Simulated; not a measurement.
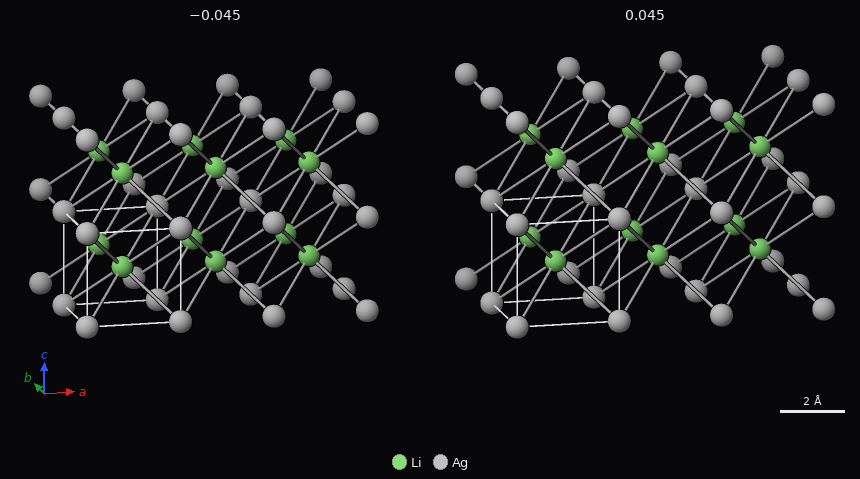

A crystal of LiAg (set up in Pm-3m), under equal strain along all axes (cell held, atoms fixed by symmetry), with energies (extrapolated to zero smearing) counted from the relaxed crystal, which is the row at zero. The picture shows the first and the last member. The picture is a ball-and-stick view of the cell of the calculation, repeated 3 × 2 × 2 with one cell outlined, seen slightly off an axis.

Computed with an electronic-structure code: DFT PBE, scalar-relativistic, plane waves, PAW. Set-up: plane-wave cutoff 420 eV; k-point mesh 14 × 14 × 14; occupations gaussian; smearing width 0.1 eV; no spin polarisation.

```csv
strain,energy (meV/atom),a (Å)
−0.045,43.94,3.036
−0.03,?,?
−0.015,4.29,3.132
0.0,0.00,3.180
0.015,4.04,3.227
0.03,15.17,3.275
0.045,32.29,3.323
```

**Fill in the missing row.**

A parabola through three neighbouring rows (−0.045, −0.015, 0.0) gives, with Lagrange weights, (0.3333)(43.94) + (1.0000)(4.29) + (−0.3333)(0.00) = 18.94 meV/atom. The calculation gives 18.34 meV/atom (a = 3.084 Å). The estimate is 0.60 meV/atom too high. From the first member to the last: Ag–Li 2.630 → 2.877 Å.

The whole series:

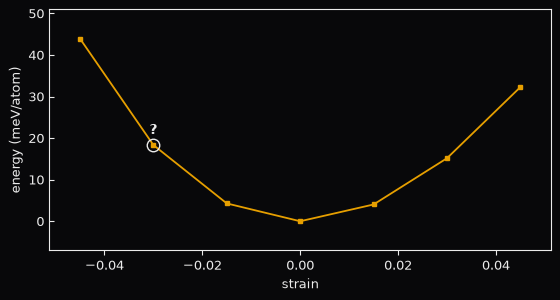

Run times: 7 of the runs behind this (PBE single point; inputs of 2 atoms) took 2.9 to 3.2 s of wall time each (median 3.1 s), on one thread (processor not recorded). The program was a development build.
